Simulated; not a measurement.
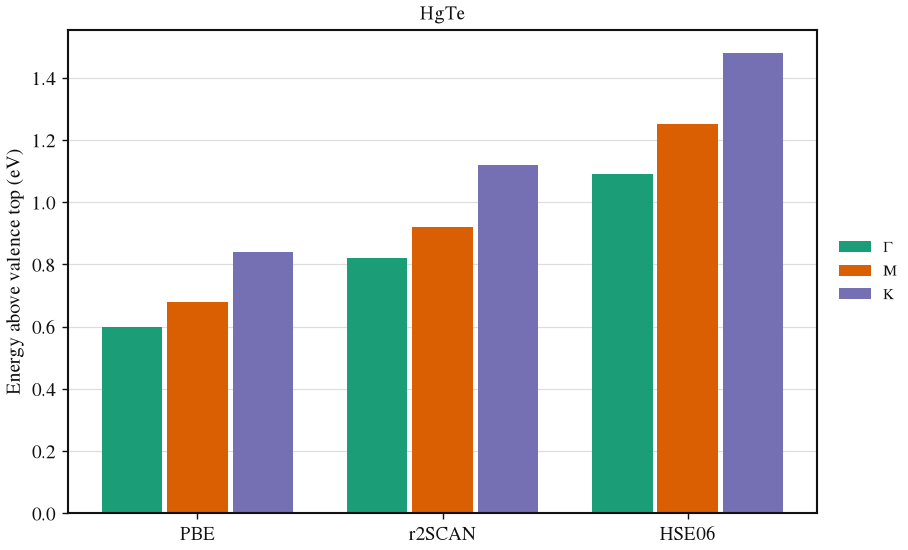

Lowest conduction level at each named k point, counted from the valence-band top at A, by several methods on one cell of HgTe, space group C2 (No. 5), 6 atoms in the primitive cell, relaxed with r2SCAN+rVV10, then under +1.92 % uniaxial x strain; a = 4.65 Å, b = 4.59 Å, c = 10.29 Å, α = 90.00°, β = 90.00°, γ = 120.47°. All runs are without spin-orbit coupling and carry no moments. Points keep the names that they have in the unstrained cell. The names follow the standardised cell of this lattice; in reduced coordinates of the cell that was run, M is (0.5, 0, 0), K is (0.333, 0.333, 0) and A is (0, 0, 0.5).

### Does HSE06 shift these levels rigidly from PBE?

The shifts are +0.49 eV at Γ, +0.57 eV at M and +0.64 eV at K, and at points that aren't plotted +0.67 eV (A), +0.62 eV (H) and +0.58 eV (L): over the named points that both runs hold, a spread of 0.18 eV on a mean of 0.59 eV, so one shift describes them only roughly.

### How do the methods rank at Γ?

From low to high: PBE 0.60, r2SCAN 0.82, HSE06 1.09 eV.

### Do the methods agree on which of these conduction levels is lowest?

Yes: all put it at Γ.

| method | program | Γ (eV) | M (eV) | K (eV) |
| --- | --- | --- | --- | --- |
| PBE | unnamed code | 0.60 | 0.68 | 0.84 |
| r2SCAN | unnamed code | 0.82 | 0.92 | 1.12 |
| HSE06 | unnamed code | 1.09 | 1.25 | 1.48 |

Settings. PBE: built-in PAW set, 6×6×4 k mesh, 420 eV cutoff, Fermi-Dirac smearing of 0.02 eV. r2SCAN: built-in PAW set, 6×6×4 k mesh, 500 eV cutoff, fixed occupations. HSE06: built-in PAW set, 6×6×2 k mesh, 420 eV cutoff, fixed occupations.

Spin-orbit coupling is left out, which matters for Hg and Te. The usual form of HgTe is zincblende. LDA, GGA and most meta-GGA functionals understate gaps. r2SCAN and HSE06: the PAW data sets were made with another functional. HSE06: the k mesh is thin for exact exchange. The names follow the standardised cell of this lattice; in reduced coordinates of the cell that was run, A is (0, 0, 0.5), H is (0.333, 0.333, 0.5) and L is (0.5, 0, 0.5).

Wall time of the runs with 6 atoms in the input: PBE single point, 8.8 s; r2SCAN single point, 18 s; HSE06 single point, 4.2 min. They ran on 4 threads of Intel Xeon Platinum 8375C (Ice Lake). Launch command: `dft run input.yaml --threads 4 --pin off --max-ram 4608MiB --backend cpu --events-out ev --progress --plain --runs-dir out`. Each time covers all that its run computed. The hosts were shared, so the times are rough. The program was a development build.
